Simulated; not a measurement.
The coordinates of a crystal:

```yaml
crystal:
  lattice:
    - [2.51218, 0.00000, 0.00000]
    - [-1.25609, 2.17561, 0.00000]
    - [0.00000, 0.00000, 8.34369]
  atoms:
    - { symbol: B, position: [0.33333, 0.66667, 0.25000] }
    - { symbol: B, position: [0.66667, 0.33333, 0.75000] }
    - { symbol: N, position: [0.33333, 0.66667, 0.75000] }
    - { symbol: N, position: [0.66667, 0.33333, 0.25000] }
```

Work out the structure from the coordinates.

Answer. Chemical formula BN. It belongs to space group P6_3/mmc (No. 194) and has a primitive hexagonal lattice. It has 4 atoms to the cell (2 B, 2 N). The polyhedra are BN3 triangles; they share corners. B bonds to three N in a trigonal planar arrangement at 1.45 Å. Each N atom is coordinated by three B in a trigonal planar arrangement at 1.45 Å. The bonds build BN layers parallel to (001).

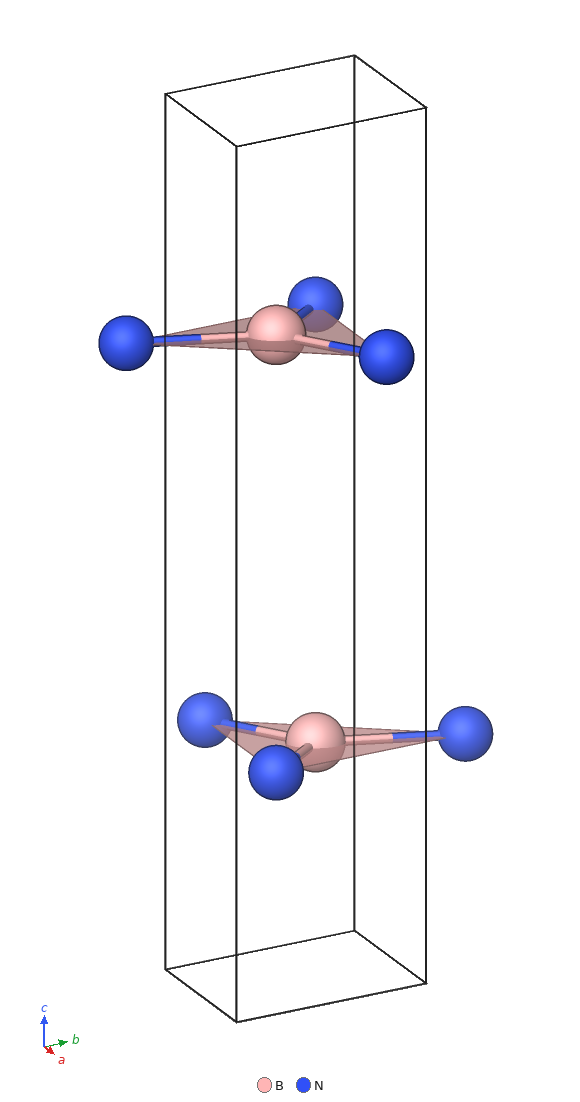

The crystal in a polyhedral representation, seen slightly off an axis. Atoms at the boundary of the conventional unit cell (the box) are drawn once for each face, edge or corner they touch. Some atoms of the next cells are drawn as well. Colours: boron pink, nitrogen blue.

The structure was taken from a structure as deposited in the Crystallography Open Database. The geometry was optimised with DFT PBE, scalar-relativistic, plane waves, PAW.

A run of the PBE cell relaxation behind this (4 atoms in its input) needed 2.9 s of wall time on 2 threads of Arm Neoverse V1, with a peak memory of 0.32 GiB. Command: `dft run input.yaml --threads 2 --pin off --max-ram 5120MiB --backend cpu --events-out ev --progress --plain --runs-dir out`. The host was shared, and the program was a development build.
